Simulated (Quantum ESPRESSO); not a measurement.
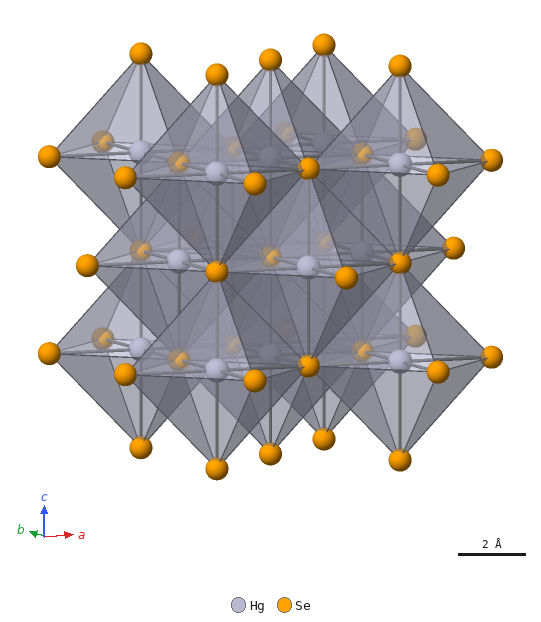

Fig. 1: The structure (polyhedral view of the cell 4 times as large as that of the calculation, set on its symmetry axes, seen slightly off an axis; polyhedra are completed across the faces of the cell).

**Run report: HgSe, single-point calculation**

System: HgSe (Fm-3m, 2 atoms in the cell).
Method: Kohn-Sham DFT of a periodic cell, PBE, SSSP 1.3 efficiency PBE, no spin polarisation (Quantum ESPRESSO 7.5).

The structure derives from a Materials Project entry. The volume is scaled by 1.06.

Input:
```
&CONTROL
  calculation = 'scf'
  prefix = 'pwscf'
  outdir = './tmp'
  pseudo_dir = './pseudo'
  tprnfor = .true.
  tstress = .true.
  disk_io = 'nowf'
/
&SYSTEM
  ibrav = 0
  nat = 2
  ntyp = 2
  ecutwfc = 60
  ecutrho = 440
  nbnd = 20
  occupations = 'smearing'
  smearing = 'fd'
  degauss = 0.00367493
/
&ELECTRONS
  conv_thr = 4d-10
  electron_maxstep = 120
  mixing_beta = 0.5
/
ATOMIC_SPECIES
Hg   200.5920 Hg_ONCV_PBE-1.0.oncvpsp.upf
Se    78.9710 Se_pbe_v1.uspp.F.UPF
CELL_PARAMETERS angstrom
   0.0000000000    2.9615796394    2.9615796394
   2.9615796394    0.0000000000    2.9615796394
   2.9615796394    2.9615796394    0.0000000000
ATOMIC_POSITIONS crystal
Hg     0.0000000000    0.0000000000    0.0000000000
Se     0.5000000000    0.5000000000    0.5000000000
K_POINTS automatic
8 8 8 0 0 0
```

Run on 2 threads of Intel Xeon (Sapphire Rapids), 64 GiB of memory available, shared host.

Launched with:
```bash
OMP_NUM_THREADS=1 mpirun -n 2 pw.x -nk 2 -in pw.in > pw.out
```

Output:
```
This program is part of the open-source Quantum ESPRESSO suite
     for quantum simulation of materials; please cite
         "P. Giannozzi et al., J. Phys.:Condens. Matter 21 395502 (2009);
         "P. Giannozzi et al., J. Phys.:Condens. Matter 29 465901 (2017);
         "P. Giannozzi et al., J. Chem. Phys. 152 154105 (2020);
          URL
     in publications or presentations arising from this work. More details at

     Message from routine setup:
     using ibrav=0 with symmetry is DISCOURAGED, use correct ibrav instead

     K-points division:     npool     =       2
     Subspace diagonalization in iterative solution of the eigenvalue problem:
     a serial algorithm will be used

     G-vector sticks info
     --------------------
     sticks:   dense  smooth     PW     G-vecs:    dense   smooth      PW
     Sum        1903    1039    313                54769    22123    3647

     Using Slab Decomposition

     bravais-lattice index     =            0
     lattice parameter (alat)  =       7.9148  a.u.
     unit-cell volume          =     350.5878 (a.u.)^3
     number of atoms/cell      =            2
     number of atomic types    =            2
     number of electrons       =        26.00
     number of Kohn-Sham states=           20
     kinetic-energy cutoff     =      60.0000  Ry
     charge density cutoff     =     440.0000  Ry
     scf convergence threshold =      4.0E-10
     mixing beta               =       0.5000
     number of iterations used =            8  plain     mixing
     Exchange-correlation= SLA  PW   PBE  PBE
                           (   1   4   3   4   0   0   0)

     celldm(1)=   7.914751  celldm(2)=   0.000000  celldm(3)=   0.000000
     celldm(4)=   0.000000  celldm(5)=   0.000000  celldm(6)=   0.000000

     crystal axes: (cart. coord. in units of alat)
               a(1) = (   0.000000   0.707107   0.707107 )
               a(2) = (   0.707107   0.000000   0.707107 )
               a(3) = (   0.707107   0.707107   0.000000 )

     reciprocal axes: (cart. coord. in units 2 pi/alat)
               b(1) = ( -0.707107  0.707107  0.707107 )
               b(2) = (  0.707107 -0.707107  0.707107 )
               b(3) = (  0.707107  0.707107 -0.707107 )

     PseudoPot. # 1 for Hg read from file:
     Hg_ONCV_PBE-1.0.oncvpsp.upf
     Pseudo is Norm-conserving, Zval = 20.0
     Generated using ONCVPSP code by D. R. Hamann
     Using radial grid of 1262 points,  8 beta functions with:
                l(1) =   0
                l(2) =   0
                l(3) =   1
                l(4) =   1
                l(5) =   2
                l(6) =   2
                l(7) =   3
                l(8) =   3

     PseudoPot. # 2 for Se read from file:
     Se_pbe_v1.uspp.F.UPF
     Pseudo is Ultrasoft + core correction, Zval =  6.0
     Generated by new atomic code, or converted to UPF format
     Using radial grid of  877 points,  6 beta functions with:
                l(1) =   0
                l(2) =   0
                l(3) =   1
                l(4) =   1
                l(5) =   2
                l(6) =   2
     Q(r) pseudized with  8 coefficients,  rinner =    1.300   1.300   1.300
                                                       1.300   1.300

     atomic species   valence    mass     pseudopotential
     Hg               20.00   200.59200     Hg( 1.00)
     Se                6.00    78.97100     Se( 1.00)

     48 Sym. Ops., with inversion, found

   Cartesian axes

     site n.     atom                  positions (alat units)
         1        Hg     tau(   1) = (   0.0000000   0.0000000   0.0000000  )
         2        Se     tau(   2) = (   0.7071068   0.7071068   0.7071068  )

     number of k points=    29  Fermi-Dirac smearing, width (Ry)=  0.0037
                       cart. coord. in units 2pi/alat
        k(    1) = (   0.0000000   0.0000000   0.0000000), wk =   0.0039062
        k(    2) = (   0.0883883   0.0883883  -0.0883883), wk =   0.0312500
        k(    3) = (   0.1767767   0.1767767  -0.1767767), wk =   0.0312500
        k(    4) = (   0.2651650   0.2651650  -0.2651650), wk =   0.0312500
        k(    5) = (  -0.3535534  -0.3535534   0.3535534), wk =   0.0156250
        k(    6) = (   0.1767767   0.0000000   0.0000000), wk =   0.0234375
        k(    7) = (   0.2651650   0.0883883  -0.0883883), wk =   0.0937500
        k(    8) = (   0.3535534   0.1767767  -0.1767767), wk =   0.0937500
        k(    9) = (  -0.2651650  -0.4419417   0.4419417), wk =   0.0937500
        k(   10) = (  -0.1767767  -0.3535534   0.3535534), wk =   0.0937500
        k(   11) = (  -0.0883883  -0.2651650   0.2651650), wk =   0.0937500
        k(   12) = (   0.0000000  -0.1767767   0.1767767), wk =   0.0468750
        k(   13) = (   0.3535534   0.0000000   0.0000000), wk =   0.0234375
        k(   14) = (   0.4419417   0.0883883  -0.0883883), wk =   0.0937500
        k(   15) = (  -0.1767767  -0.5303301   0.5303301), wk =   0.0937500
        k(   16) = (  -0.0883883  -0.4419417   0.4419417), wk =   0.0937500
        k(   17) = (   0.0000000  -0.3535534   0.3535534), wk =   0.0468750
        k(   18) = (   0.5303301  -0.0000000   0.0000000), wk =   0.0234375
        k(   19) = (  -0.0883883  -0.6187184   0.6187184), wk =   0.0937500
        k(   20) = (   0.0000000  -0.5303301   0.5303301), wk =   0.0468750
        k(   21) = (  -0.7071068   0.0000000   0.0000000), wk =   0.0117188
        k(   22) = (   0.3535534   0.1767767   0.0000000), wk =   0.0937500
        k(   23) = (  -0.2651650  -0.4419417   0.6187184), wk =   0.1875000
        k(   24) = (  -0.1767767  -0.3535534   0.5303301), wk =   0.0937500
        k(   25) = (  -0.1767767  -0.5303301   0.7071068), wk =   0.0937500
        k(   26) = (  -0.0883883  -0.4419417   0.6187184), wk =   0.1875000
        k(   27) = (   0.0000000  -0.3535534   0.5303301), wk =   0.0937500
        k(   28) = (  -0.7071068   0.1767767  -0.0000000), wk =   0.0468750
        k(   29) = (  -0.7071068   0.3535534   0.0000000), wk =   0.0234375

     Dense  grid:    54769 G-vectors     FFT dimensions: (  54,  54,  54)

     Smooth grid:    22123 G-vectors     FFT dimensions: (  40,  40,  40)

     Initial potential from superposition of free atoms

     starting charge      25.9999, renormalised to      26.0000
     Starting wfcs are   14 randomized atomic wfcs +    6 random wfcs

     Self-consistent Calculation

     iteration #  1     ecut=    60.00 Ry     beta= 0.50
     Davidson diagonalization with overlap
     ethr =  1.00E-02,  avg # of iterations =  6.4

     Threshold (ethr) on eigenvalues was too large:
     Diagonalizing with lowered threshold

     Davidson diagonalization with overlap
     ethr =  2.98E-04,  avg # of iterations =  3.4

     total energy              =    -353.72465318 Ry
     estimated scf accuracy    <       0.07592247 Ry

     iteration #  2     ecut=    60.00 Ry     beta= 0.50
     Davidson diagonalization with overlap
     ethr =  2.92E-04,  avg # of iterations =  2.5

     total energy              =    -353.74729184 Ry
     estimated scf accuracy    <       0.01351046 Ry

     iteration #  3     ecut=    60.00 Ry     beta= 0.50
     Davidson diagonalization with overlap
     ethr =  5.20E-05,  avg # of iterations =  3.3

     total energy              =    -353.74973991 Ry
     estimated scf accuracy    <       0.00070089 Ry

     iteration #  4     ecut=    60.00 Ry     beta= 0.50
     Davidson diagonalization with overlap
     ethr =  2.70E-06,  avg # of iterations =  7.3

     total energy              =    -353.74984014 Ry
     estimated scf accuracy    <       0.00002700 Ry

     iteration #  5     ecut=    60.00 Ry     beta= 0.50
     Davidson diagonalization with overlap
     ethr =  1.04E-07,  avg # of iterations =  7.0

     total energy              =    -353.74986331 Ry
     estimated scf accuracy    <       0.00000294 Ry

     iteration #  6     ecut=    60.00 Ry     beta= 0.50
     Davidson diagonalization with overlap
     ethr =  1.13E-08,  avg # of iterations =  4.0

     total energy              =    -353.74986412 Ry
     estimated scf accuracy    <       0.00000069 Ry

     iteration #  7     ecut=    60.00 Ry     beta= 0.50
     Davidson diagonalization with overlap
     ethr =  2.66E-09,  avg # of iterations =  2.7

     total energy              =    -353.74986431 Ry
     estimated scf accuracy    <       0.00000002 Ry

     iteration #  8     ecut=    60.00 Ry     beta= 0.50
     Davidson diagonalization with overlap
     ethr =  5.97E-11,  avg # of iterations =  7.6

     End of self-consistent calculation

          k = 0.0000 0.0000 0.0000 (  2733 PWs)   bands (ev):

  -105.7502 -54.0658 -54.0658 -54.0658  -4.2775   2.4940   2.4940   2.5130
     2.5130   2.5130   7.0600   7.7585   7.7585   7.7585  17.7422  17.7422
    17.7422  17.9563  17.9563  17.9563

          k = 0.0884 0.0884-0.0884 (  2743 PWs)   bands (ev):

  -105.7502 -54.0659 -54.0658 -54.0658  -4.1792   2.4341   2.4341   2.4917
     2.5400   2.5400   5.8711   7.8900   7.8900   8.9975  15.9027  16.7004
    16.7004  17.9395  18.2827  18.2827

          k = 0.1768 0.1768-0.1768 (  2746 PWs)   bands (ev):

  -105.7502 -54.0661 -54.0659 -54.0659  -3.9213   2.2933   2.2933   2.3918
     2.6111   2.6111   4.6691   8.2181   8.2181  10.3385  14.1422  15.2735
    15.2735  17.9586  18.9999  18.9999

          k = 0.2652 0.2652-0.2652 (  2746 PWs)   bands (ev):

  -105.7502 -54.0663 -54.0659 -54.0659  -3.6250   2.1610   2.1625   2.1625
     2.6842   2.6842   3.9689   8.5744   8.5744  11.2402  12.9698  14.2151
    14.2151  18.7742  20.0778  20.0778

          k =-0.3536-0.3536 0.3536 (  2764 PWs)   bands (ev):

  -105.7502 -54.0664 -54.0659 -54.0659  -3.4871   2.0051   2.1109   2.1109
     2.7151   2.7151   3.7770   8.7363   8.7363  11.5532  12.5488  13.8158
    13.8158  19.7882  20.8635  20.8635

          k = 0.1768 0.0000 0.0000 (  2750 PWs)   bands (ev):

  -105.7502 -54.0659 -54.0659 -54.0659  -4.1511   2.3545   2.4901   2.5101
     2.5378   2.5378   5.9251   7.6200   7.6200   9.5097  15.3249  16.6083
    16.8652  16.8652  19.5907  19.5909

          k = 0.2652 0.0884-0.0884 (  2755 PWs)   bands (ev):

  -105.7502 -54.0661 -54.0659 -54.0659  -3.9590   2.2291   2.4316   2.4527
     2.5778   2.6170   5.0809   7.6302   7.8357  10.4252  13.9114  15.5707
    16.2444  17.3119  19.5467  20.0092

          k = 0.3536 0.1768-0.1768 (  2759 PWs)   bands (ev):

  -105.7502 -54.0663 -54.0659 -54.0659  -3.6896   2.1414   2.2896   2.3421
     2.6410   2.6944   4.2454   7.9065   8.1175  10.8728  13.0327  15.0551
    15.2554  17.9079  20.0849  20.7659

          k =-0.2652-0.4419 0.4419 (  2758 PWs)   bands (ev):

  -105.7502 -54.0664 -54.0660 -54.0659  -3.5019   2.1217   2.1729   2.1988
     2.6999   2.7228   3.8668   8.0061   8.3268  11.1656  12.5352  14.4443
    15.0398  18.9713  21.0218  21.1887

          k =-0.1768-0.3536 0.3536 (  2762 PWs)   bands (ev):

  -105.7502 -54.0664 -54.0660 -54.0659  -3.5395   2.0896   2.1384   2.2975
     2.6894   2.7166   3.9494   7.6540   8.6635  11.6436  12.2548  14.1315
    15.1626  19.3670  19.8022  21.1997

          k =-0.0884-0.2652 0.2652 (  2756 PWs)   bands (ev):

  -105.7502 -54.0662 -54.0660 -54.0659  -3.7718   2.1975   2.2086   2.4212
     2.6193   2.6781   4.4574   7.3889   8.6596  11.1706  13.1232  14.5432
    15.3220  18.6580  19.0269  20.6716

          k = 0.0000-0.1768 0.1768 (  2748 PWs)   bands (ev):

  -105.7502 -54.0660 -54.0659 -54.0658  -4.0320   2.3174   2.3685   2.4756
     2.5581   2.6037   5.2294   7.4614   8.3175  10.0517  14.6903  15.6091
    15.7202  18.0324  18.9549  19.3937

          k = 0.3536 0.0000 0.0000 (  2786 PWs)   bands (ev):

  -105.7502 -54.0661 -54.0660 -54.0660  -3.8687   2.2043   2.4350   2.5491
     2.6169   2.6169   5.2865   7.2296   7.2296   9.9760  14.1837  15.6078
    16.8635  16.8636  21.4400  21.6627

          k = 0.4419 0.0884-0.0884 (  2755 PWs)   bands (ev):

  -105.7502 -54.0662 -54.0660 -54.0660  -3.6958   2.2774   2.4071   2.4737
     2.6695   2.7052   4.7637   7.1892   7.2063   9.2798  14.6177  15.3835
    16.6391  17.4412  21.6066  21.7242

          k =-0.1768-0.5303 0.5303 (  2745 PWs)   bands (ev):

  -105.7502 -54.0663 -54.0661 -54.0660  -3.5347   2.3366   2.3428   2.4170
     2.7244   2.7430   4.2172   6.8001   7.5214   9.5295  14.1652  15.8770
    15.9365  18.0810  21.4736  22.0693

          k =-0.0884-0.4419 0.4419 (  2745 PWs)   bands (ev):

  -105.7502 -54.0663 -54.0661 -54.0660  -3.4875   2.2165   2.2193   2.4792
     2.7159   2.7580   4.1792   6.3556   8.0867  10.3428  13.6182  15.0632
    15.8725  19.1588  20.0004  21.2694

          k = 0.0000-0.3536 0.3536 (  2742 PWs)   bands (ev):

  -105.7502 -54.0663 -54.0661 -54.0659  -3.5896   2.1393   2.1688   2.4668
     2.6607   2.7399   4.3652   6.5277   8.5946  11.2924  12.8879  14.4961
    15.4096  18.9905  20.9109  21.0800

          k = 0.5303-0.0000 0.0000 (  2766 PWs)   bands (ev):

  -105.7502 -54.0663 -54.0660 -54.0660  -3.6438   2.3802   2.5723   2.5884
     2.7294   2.7294   5.0414   6.7740   6.7740   7.7582  15.0302  16.2775
    17.6151  17.6151  22.2757  23.1067

          k =-0.0884-0.6187 0.6187 (  2756 PWs)   bands (ev):

  -105.7502 -54.0663 -54.0661 -54.0661  -3.5642   2.3737   2.5231   2.7009
     2.7698   2.9219   4.8173   5.9315   6.8367   7.9691  14.9353  16.7237
    17.4261  17.9692  22.1917  22.9233

          k = 0.0000-0.5303 0.5303 (  2768 PWs)   bands (ev):

  -105.7502 -54.0663 -54.0662 -54.0660  -3.4996   2.3568   2.3711   2.6242
     2.7533   2.9065   4.6976   5.3946   7.3471   9.0878  14.7011  16.3739
    16.5187  17.8974  20.7808  22.9142

          k =-0.7071 0.0000 0.0000 (  2778 PWs)   bands (ev):

  -105.7502 -54.0664 -54.0661 -54.0661  -3.5755   2.3576   2.6048   2.7887
     2.7887   3.1316   4.8408   6.5679   6.5679   6.5748  14.8430  17.4212
    18.1869  18.1869  22.9881  23.1766

          k = 0.3536 0.1768 0.0000 (  2756 PWs)   bands (ev):

  -105.7502 -54.0662 -54.0660 -54.0659  -3.7736   2.1742   2.3538   2.4411
     2.6265   2.6847   4.7242   7.0318   8.1264  10.5461  13.5772  15.3317
    15.5840  17.8104  20.8221  20.9909

          k =-0.2652-0.4419 0.6187 (  2749 PWs)   bands (ev):

  -105.7502 -54.0663 -54.0661 -54.0660  -3.5732   2.2071   2.2333   2.4193
     2.6833   2.7377   4.2615   6.8759   7.9986  10.6268  13.2970  15.2608
    15.4591  18.5749  20.9437  21.3475

          k =-0.1768-0.3536 0.5303 (  2752 PWs)   bands (ev):

  -105.7502 -54.0663 -54.0661 -54.0660  -3.4850   2.1618   2.3139   2.3593
     2.7282   2.7334   4.0277   7.0122   7.6967  10.7923  13.0209  15.1871
    15.7633  19.5265  19.6250  21.9110

          k =-0.1768-0.5303 0.7071 (  2739 PWs)   bands (ev):

  -105.7502 -54.0663 -54.0661 -54.0660  -3.5823   2.4049   2.4102   2.4729
     2.7313   2.7828   4.6473   6.5485   6.8819   9.1092  15.1138  15.1554
    16.7182  18.2516  21.7938  22.7404

          k =-0.0884-0.4419 0.6187 (  2746 PWs)   bands (ev):

  -105.7502 -54.0663 -54.0662 -54.0660  -3.4978   2.2844   2.4219   2.5421
     2.7629   2.8847   4.5314   6.0069   6.6935   9.9060  14.3451  15.6459
    16.3251  18.8957  20.6448  22.6428

          k = 0.0000-0.3536 0.5303 (  2744 PWs)   bands (ev):

  -105.7502 -54.0663 -54.0662 -54.0660  -3.4931   2.2079   2.3692   2.4920
     2.7364   2.8203   4.4504   5.9888   7.2851  10.5571  13.6007  15.7195
    15.7802  19.5777  19.6041  22.4592

          k =-0.7071 0.1768-0.0000 (  2752 PWs)   bands (ev):

  -105.7502 -54.0663 -54.0661 -54.0661  -3.5302   2.3893   2.4495   2.6777
     2.7887   3.0538   5.1283   5.3635   6.3332   8.6976  15.0755  16.2318
    16.8888  18.7658  21.6320  22.9600

          k =-0.7071 0.3536 0.0000 (  2740 PWs)   bands (ev):

  -105.7502 -54.0662 -54.0662 -54.0661  -3.4830   2.2581   2.4984   2.4984
     2.7888   3.0091   5.0468   5.7523   5.7523  10.4143  14.2012  15.8398
    15.8398  20.1139  20.1139  22.9326

     the Fermi energy is     8.6553 ev

!    total energy              =    -353.74986434 Ry
     estimated scf accuracy    <          4.9E-11 Ry
     smearing contrib. (-TS)   =      -0.00083609 Ry
     internal energy E=F+TS    =    -353.74902825 Ry

     The total energy is F=E-TS. E is the sum of the following terms:
     one-electron contribution =    -196.14273791 Ry
     hartree contribution      =     101.42357439 Ry
     xc contribution           =     -57.07277552 Ry
     ewald contribution        =    -201.95708921 Ry

     convergence has been achieved in   8 iterations

     Forces acting on atoms (cartesian axes, Ry/au):

     atom    1 type  1   force =    -0.00000000    0.00000000    0.00000000
     atom    2 type  2   force =     0.00000000   -0.00000000    0.00000000

     Total force =     0.000000     Total SCF correction =     0.000000

     Computing stress (Cartesian axis) and pressure

          total   stress  (Ry/bohr**3)                   (kbar)     P=      -33.50
  -0.00022771   0.00000000   0.00000000          -33.50        0.00        0.00
   0.00000000  -0.00022771   0.00000000            0.00      -33.50        0.00
  -0.00000000   0.00000000  -0.00022771           -0.00        0.00      -33.50

=------------------------------------------------------------------------------=
   JOB DONE.
=------------------------------------------------------------------------------=
```

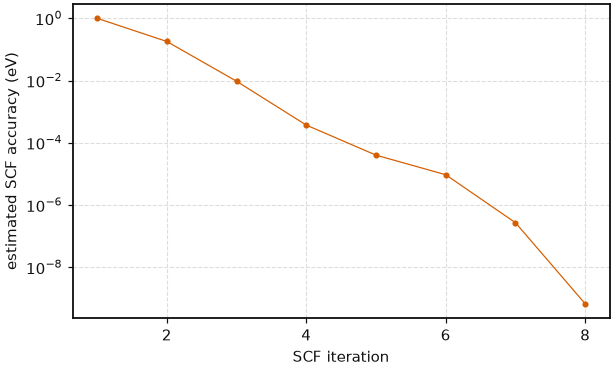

Fig. 2: Convergence of the self-consistent field: estimated SCF accuracy against the iteration. The field takes 8 iterations in all.

Key numbers:

- outcome: converged
- space group (tolerance 0.01 Å): Fm-3m (225)
- electrons treated: 26
- free energy: −4813.0121 eV
- Fermi energy: 8.655 eV
- gap on the k-point mesh: none (metallic)
- pressure: −3.35 GPa
- largest force (length of the vector): under 0.001 eV/Å
- wall time: 16 s (CPU time 32 s)
- peak memory: 0.38 GiB

Notes:

Spin–orbit coupling is left out, which matters for Hg.
